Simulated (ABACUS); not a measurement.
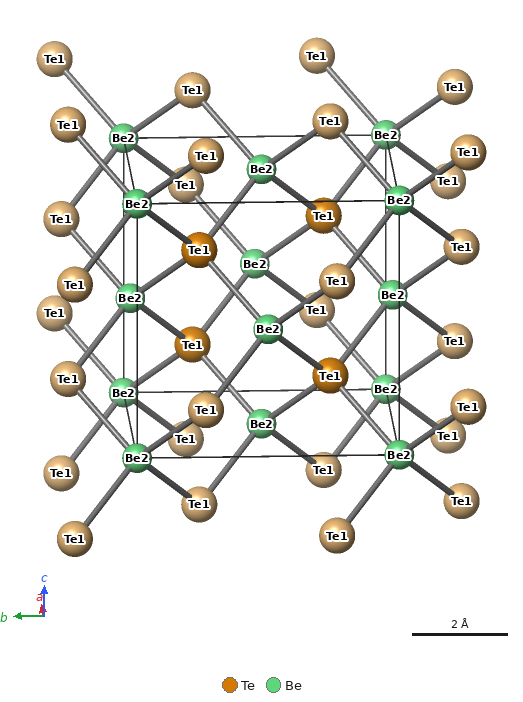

*The structure as given in the input (ball-and-stick view of the cell 4 times as large as that of the calculation, set on its symmetry axes, seen at an oblique angle; neighbours outside the cell are drawn fainter; atoms are numbered from 1 in the order of the input).*

# Geometry relaxation of BeTe (part 1 of 3)

System: BeTe (F-43m, 2 atoms in the cell).
Method: Kohn-Sham DFT of a periodic cell, PBE, PseudoDojo NC SR 0.4.1 PBE standard, no spin polarisation (ABACUS 3.10.1).

The structure derives from an entry of the Crystallography Open Database.

**Output**
```
ABACUS v3.10.1

               Atomic-orbital Based Ab-initio Computation at UStc

 ------------------------------------------------------------------------------------

 READING GENERAL INFORMATION
                           global_out_dir = OUT.BeTe/
                           global_in_card = INPUT
                               pseudo_dir = ./
                              orbital_dir = ./
                                    DSIZE = 4
                                    GSIZE = 1

 READING UNITCELL INFORMATION
                                    ntype = 2
                  lattice constant (Bohr) = 1.88973
              lattice constant (Angstrom) = 1

 READING ATOM TYPE 1
                               atom label = Te
                      L=0, number of zeta = 3
                      L=1, number of zeta = 3
                      L=2, number of zeta = 3
                      L=3, number of zeta = 1
             number of atom for this type = 1

 READING ATOM TYPE 2
                               atom label = Be
                      L=0, number of zeta = 4
                      L=1, number of zeta = 2
                      L=2, number of zeta = 1
             number of atom for this type = 1

                        TOTAL ATOM NUMBER = 2
DIRECT COORDINATES
    atom                   x                   y                   z     mag                  vx                  vy                  vz
taud_Te1            0.7500000000        0.7500000000        0.7500000000  0.0000        0.0000000000        0.0000000000        0.0000000000
taud_Be1            0.0000000000        0.0000000000        0.0000000000  0.0000        0.0000000000        0.0000000000        0.0000000000

                          Volume (Bohr^3) = 286.857
                             Volume (A^3) = 42.5078

 Lattice vectors: (Cartesian coordinate: in unit of a_0)
                   +0               +2.77               +2.77
                +2.77                  +0               +2.77
                +2.77               +2.77                  +0
 Reciprocal vectors: (Cartesian coordinate: in unit of 2 pi/a_0)
            -0.180505           +0.180505           +0.180505
            +0.180505           -0.180505           +0.180505
            +0.180505           +0.180505           -0.180505
 The esolver type has been set to : ksdft_lcao

                PAO radial cut off (Bohr) = 10

 Read in pseudopotential file is Te.upf
                     pseudopotential type = NC
          exchange-correlation functional = PBE
                 nonlocal core correction = 1
                        valence electrons = 16
                                     lmax = 2
                           number of zeta = 3
                     number of projectors = 6
                           L of projector = 0
                           L of projector = 0
                           L of projector = 1
                           L of projector = 1
                           L of projector = 2
                           L of projector = 2
                PAO radial cut off (Bohr) = 10

 Read in pseudopotential file is Be.upf
                     pseudopotential type = NC
          exchange-correlation functional = PBE
                 nonlocal core correction = 0
                        valence electrons = 4
                                     lmax = 1
                           number of zeta = 2
                     number of projectors = 4
                           L of projector = 0
                           L of projector = 0
                           L of projector = 1
                           L of projector = 1
     initial pseudo atomic orbital number = 11

 SETUP THE ELECTRONS NUMBER
            electron number of element Te = 16
      total electron number of element Te = 16
            electron number of element Be = 4
      total electron number of element Be = 4
            AUTOSET number of electrons:  = 20
                           occupied bands = 10
                                   NLOCAL = 49
                                   NBANDS = 14
                                   NBANDS = 14
                                   NLOCAL = 49

%%%%%%%%%%%%%%%%%%%%%%%%%%%%%%%%%%%%%%%%%%%%%%%%%%%%%%%%%%%%%%%%%%%%%%%%%%%%%%%%%%%%%%%%%%%%%%%%%%%%%%%%%%
 Warning: the number of valence electrons in pseudopotential > 6 for Te: [Kr] 4d10 5s2 5p4
 Warning: the number of valence electrons in pseudopotential > 2 for Be: [He] 2s2
 Pseudopotentials with additional electrons can yield (more) accurate outcomes, but may be less efficient.
 If you're confident that your chosen pseudopotential is appropriate, you can safely ignore this warning.
%%%%%%%%%%%%%%%%%%%%%%%%%%%%%%%%%%%%%%%%%%%%%%%%%%%%%%%%%%%%%%%%%%%%%%%%%%%%%%%%%%%%%%%%%%%%%%%%%%%%%%%%%%

 SETUP THE PLANE WAVE BASIS
 energy cutoff for charge/potential (unit:Ry) = 400
            fft grid for charge/potential = [ 48, 48, 48 ]
                        fft grid division = [ 4, 4, 4 ]
        big fft grid for charge/potential = [ 12, 12, 12 ]
                                     nbxx = 432
                                     nrxx = 27648

 SETUP PLANE WAVES FOR CHARGE/POTENTIAL
                    number of plane waves = 38781
                         number of sticks = 1507

 PARALLEL PW FOR CHARGE/POTENTIAL
     PROC   COLUMNS(POT)             PW
        1            377           9697
        2            376           9693
        3            377           9695
        4            377           9696
 --------------- sum -------------------
        4           1507          38781
                            number of |g| = 372
                                  max |g| = 36.1011
                                  min |g| = 0.0977466

----------- Double Check Mixing Parameters Begin ------------
mixing_type: broyden
mixing_beta: 0.7
mixing_gg0: 1
mixing_gg0_min: 0.1
mixing_ndim: 8
----------- Double Check Mixing Parameters End ------------

 LATTICE VECTORS: (CARTESIAN COORDINATE: IN UNIT OF A0)
                   +0               +2.77               +2.77
                +2.77                  +0               +2.77
                +2.77               +2.77                  +0
                       right hand lattice = 1
                                   NORM_A = 3.91737
                                   NORM_B = 3.91737
                                   NORM_C = 3.91737
                           ALPHA (DEGREE) = 60
                           BETA  (DEGREE) = 60
                           GAMMA (DEGREE) = 60

 The lattice vectors have been changed (STRU_SIMPLE.cif)

(for optimal symmetric configuration:)
                             BRAVAIS TYPE = 3
                     BRAVAIS LATTICE NAME = 03. Cubic F (face-centered)
                                    ibrav = 3
                                    IBRAV = 3
                                  BRAVAIS = FACE CENTERED CUBIC
                       LATTICE CONSTANT A = 5.54
Original cell was already a primitive cell.
                        ROTATION MATRICES = 48
              PURE POINT GROUP OPERATIONS = 24
                   SPACE GROUP OPERATIONS = 24
                                       C2 = 3
                                       C3 = 8
                                       C4 = 0
                                       C6 = 0
                                       S1 = 6
                                       S3 = 0
                                       S4 = 6
                                       S6 = 0
                              POINT GROUP = T_d
                                       C2 = 3
                                       C3 = 8
                                       C4 = 0
                                       C6 = 0
                                       S1 = 6
                                       S3 = 0
                                       S4 = 6
                                       S6 = 0
               POINT GROUP IN SPACE GROUP = T_d

 SETUP K-POINTS
                                    nspin = 1
                   Input type of k points = Monkhorst-Pack(Gamma)
                                   nkstot = 343
                       right hand lattice = 1
(for reciprocal lattice: )
                             BRAVAIS TYPE = 2
                     BRAVAIS LATTICE NAME = 02. Cubic I (body-centered)
                                    ibrav = 2
                       right hand lattice = 1
(for k-lattice: )
                             BRAVAIS TYPE = 2
                     BRAVAIS LATTICE NAME = 02. Cubic I (body-centered)
                                    ibrav = 2
                       right hand lattice = 1
                        ROTATION MATRICES = 48
                               nkstot_ibz = 20
K-POINTS REDUCTION ACCORDING TO SYMMETRY
     IBZ    DIRECT_X    DIRECT_Y    DIRECT_Z  WEIGHT  ibz2bz
       1  0.00000000  0.00000000  0.00000000  0.0029       0
       2  0.14285714  0.14285714  0.14285714  0.0233       1
       3  0.28571429  0.28571429  0.28571429  0.0233       2
       4  0.42857143  0.42857143  0.42857143  0.0233       3
       5  0.14285714  0.14285714  0.00000000  0.0175       8
       6  0.28571429  0.14285714  0.28571429  0.0700       9
       7  0.42857143  0.28571429  0.42857143  0.0700      10
       8 -0.42857143  0.42857143  0.42857143  0.0700      11
       9  0.42857143  0.28571429  0.28571429  0.0700      12
      10  0.28571429  0.14285714  0.14285714  0.0350      13
      11  0.28571429  0.28571429  0.00000000  0.0175      16
      12  0.42857143  0.42857143  0.14285714  0.0700      17
      13 -0.28571429  0.42857143  0.42857143  0.0700      18
      14 -0.42857143  0.28571429  0.28571429  0.0350      19
      15  0.42857143  0.42857143  0.00000000  0.0175      24
      16 -0.14285714  0.42857143  0.42857143  0.0350      25
      17  0.42857143  0.28571429  0.14285714  0.0700      66
      18 -0.42857143  0.42857143  0.28571429  0.1399      67
      19 -0.42857143  0.42857143  0.14285714  0.0700      74
      20 -0.28571429  0.42857143  0.28571429  0.0700      75

                               nkstot now = 20
[... K-POINTS DIRECT COORDINATES: 20 rows ...]

           k-point number in this process = 20
       minimum distributed K point number = 20
[... stars of the k points ...]

[... K-POINTS CARTESIAN COORDINATES: 20 rows ...]

[... K-POINTS DIRECT COORDINATES: 20 rows ...]

 SETUP PLANE WAVES FOR WAVE FUNCTIONS
     energy cutoff for wavefunc (unit:Ry) = 100
              fft grid for wave functions = [ 48, 48, 48 ]
                    number of plane waves = 6183
                         number of sticks = 439

 PARALLEL PW FOR WAVE FUNCTIONS
     PROC   COLUMNS(POT)             PW
        1            110           1546
        2            109           1546
        3            110           1545
        4            110           1546
 --------------- sum -------------------
        4            439           6183

 SET NONLOCAL PSEUDOPOTENTIAL PROJECTORS
 SET NONLOCAL PSEUDOPOTENTIAL PROJECTORS
 max number of nonlocal projetors among all species is 6

 -------------------------------------------
 STEP OF RELAXATION : 1
 -------------------------------------------

 SETUP SEARCHING RADIUS FOR PROGRAM TO SEARCH ADJACENT ATOMS
                  longest orb rcut (Bohr) = 8
   longest nonlocal projector rcut (Bohr) = 2.3
                     search radius (Bohr) = 20.6
              searching radius is (Bohr)) = 20.6
         searching radius unit is (Bohr)) = 1.89
                         PeriodicBoundary = 1
                        Radius(unit:lat0) = 10.9
                                   glayer = [ 5, 5, 5 ]
                             glayer_minus = [ 4, 4, 4 ]

Find the coordinate range of the input atom(unit:lat0).
                                  min_tau = [ -22.2, -22.2, -22.2 ]
                                  max_tau = [ 26.3, 26.3, 26.3 ]
                                BoxNumber = [ 9, 9, 9 ]

 SETUP EXTENDED REAL SPACE GRID FOR GRID INTEGRATION
                          real space grid = [ 48, 48, 48 ]
                 big cell numbers in grid = [ 12, 12, 12 ]
             meshcell numbers in big cell = [ 4, 4, 4 ]
                        extended fft grid = [ 16, 16, 16 ]
                dimension of extened grid = [ 45, 45, 45 ]
                            UnitCellTotal = 125
              Atom number in sub-FFT-grid = 2
    Local orbitals number in sub-FFT-grid = 49
                                ParaV.nnr = 46383
                                 init_chg = atomic

 LCAO ALGORITHM --------------- ION=   1  ELEC=   1--------------------------------

 Density error is 0.0462873117806
----------------------------------------------------------
     Energy           Rydberg                 eV
----------------------------------------------------------
 E_KohnSham     -237.6681254988      -3233.6407397630
 E_Harris       -237.3923284209      -3229.8883280121
 E_Fermi        0.6683031514         9.0927308510
----------------------------------------------------------

 LCAO ALGORITHM --------------- ION=   1  ELEC=   2--------------------------------

 Density error is 0.0133227989818
----------------------------------------------------------
     Energy           Rydberg                 eV
----------------------------------------------------------
 E_KohnSham     -237.6709759085      -3233.6795215759
 E_Harris       -237.3345878664      -3229.1027274650
 E_Fermi        0.6808873091         9.2639470992
----------------------------------------------------------

 LCAO ALGORITHM --------------- ION=   1  ELEC=   3--------------------------------

 Density error is 0.002777966677
----------------------------------------------------------
     Energy           Rydberg                 eV
----------------------------------------------------------
 E_KohnSham     -237.6711818050      -3233.6823229413
 E_Harris       -237.6959189847      -3234.0188895380
 E_Fermi        0.6899023873         9.3866035312
----------------------------------------------------------

 LCAO ALGORITHM --------------- ION=   1  ELEC=   4--------------------------------

 Density error is 0.000670910407666
----------------------------------------------------------
     Energy           Rydberg                 eV
----------------------------------------------------------
 E_KohnSham     -237.6712018283      -3233.6825953724
 E_Harris       -237.6671993130      -3233.6281383583
 E_Fermi        0.6913774880         9.4066733053
----------------------------------------------------------

 LCAO ALGORITHM --------------- ION=   1  ELEC=   5--------------------------------

 Density error is 9.70815668261e-05
----------------------------------------------------------
     Energy           Rydberg                 eV
----------------------------------------------------------
 E_KohnSham     -237.6712028062      -3233.6826086778
 E_Harris       -237.6694271607      -3233.6584497814
 E_Fermi        0.6915011739         9.4083561386
----------------------------------------------------------

 LCAO ALGORITHM --------------- ION=   1  ELEC=   6--------------------------------

 Density error is 1.62592489756e-05
----------------------------------------------------------
     Energy           Rydberg                 eV
----------------------------------------------------------
 E_KohnSham     -237.6712028410      -3233.6826091507
 E_Harris       -237.6709081543      -3233.6785997329
 E_Fermi        0.6915723975         9.4093251860
----------------------------------------------------------

 LCAO ALGORITHM --------------- ION=   1  ELEC=   7--------------------------------

 Density error is 1.42280324844e-06
----------------------------------------------------------
     Energy           Rydberg                 eV
----------------------------------------------------------
 E_KohnSham     -237.6712028420      -3233.6826091655
 E_Harris       -237.6712253490      -3233.6829153890
 E_Fermi        0.6915858172         9.4095077702
----------------------------------------------------------

 LCAO ALGORITHM --------------- ION=   1  ELEC=   8--------------------------------

 Density error is 4.66903663146e-07
----------------------------------------------------------
     Energy           Rydberg                 eV
----------------------------------------------------------
 E_KohnSham     -237.6712028420      -3233.6826091656
 E_Harris       -237.6712013073      -3233.6825882838
 E_Fermi        0.6915847382         9.4094930896
----------------------------------------------------------

 LCAO ALGORITHM --------------- ION=   1  ELEC=   9--------------------------------

 Density error is 5.41888140415e-08
----------------------------------------------------------
     Energy           Rydberg                 eV
```

Command: `OMP_NUM_THREADS=1 mpirun -np 4 abacus > log`.
